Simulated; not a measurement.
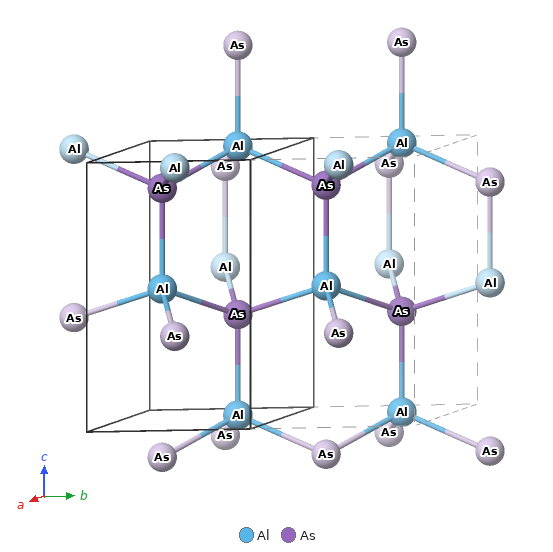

Structure drawing (ball-and-stick), viewed slightly off an axis. 1×2×1 cells are drawn; the solid outline is the conventional unit cell. Neighbours across the faces are drawn wherever a bond reaches them, in fainter colours.

AlAs, space group P6_3mc (No. 186), a = 3.95 Å, b = 3.95 Å, c = 6.50 Å, α = 90.00°, β = 90.00°, γ = 120.00°.

Method: DFT PBE, scalar-relativistic, plane waves, PAW; cutoff 420 eV, a 12×12×4 k-point grid, no spin polarisation.

Question: Is the electronic structure metallic or gapped?

Answer: A semiconductor at this level, with a gap of 1.73 eV on the k-mesh (the true edges may lie between mesh points, so the gap can be somewhat smaller).

Its origin is a structure listed in the Materials Project. It was relaxed with the program, DFT PBE, scalar-relativistic, plane waves, PAW under a constraint or pressure on the cell, so some stress remains.

At this level of theory the cell isn't at rest (compressed, at 5 GPa), so its distances can differ from those at equilibrium, the more so the softer the solid.

Time and hardware: the PBE cell relaxation behind this (4 atoms in its input) needed 56 s (wall time) on one thread of Arm Neoverse V1, with a peak memory of 0.38 GiB. Command: `dft run input.yaml --threads 1 --pin off --max-ram 3072MiB --backend cpu --events-out ev --progress --plain --runs-dir out`. The host was shared with other jobs. The program was a development build.
